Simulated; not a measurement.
System: NbRh (space group Pmma).

Calculation: plane-wave DFT, no spin polarisation; energies at scaled volumes of the given cell, shape and fractions fixed, counted from the fit's minimum, third-order Birch-Murnaghan fit. All runs: no spin polarisation.

k mesh 6×9×6; occupations Fermi–Dirac; smearing width 0.05 eV; potentials built-in PAW.

Settings that differ: r2SCAN: density cutoff 2000 eV, wave cutoff 500 eV; LDA: density cutoff 1680 eV, wave cutoff 420 eV.

Describe the result: the pressure against volume, with one curve for each functional. The cases: r2SCAN; LDA.

The fitted equilibrium volumes, smallest first, are LDA 15.043, r2SCAN 15.651 Å³/atom. The fitted bulk moduli, smallest first, are r2SCAN 234.5, LDA 256.2 GPa. For r2SCAN, the pressure falls from 24.94 GPa at volume 14.33 Å³/atom to −7.05 GPa at 16.16 Å³/atom, and changes sign near 15.65 Å³/atom. For LDA, the pressure falls from 13.74 GPa at volume 14.33 Å³/atom to −15.71 GPa at 16.16 Å³/atom, and changes sign near 15.05 Å³/atom.

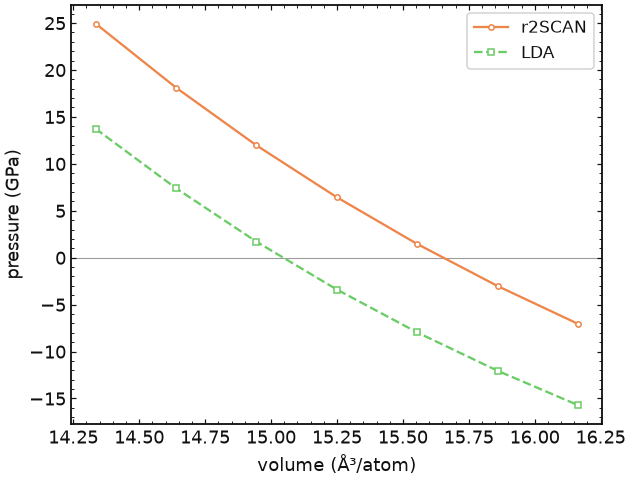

Keep in mind: the atomic fractions, and in a volume scan the shape, are frozen while scaling, which makes layered, chain and framework solids too stiff.

Wall time of the runs with 4 atoms in the input: LDA single point (7 runs), 3.1 to 5.2 s each; r2SCAN single point (7 runs), 11 to 14 s each; LDA equation of state, 26 s; r2SCAN equation of state, 82 s. They ran on 2 threads of Arm Neoverse V2. Each time covers all that its run computed. The hosts were shared, so the times are rough. The program was a development build.
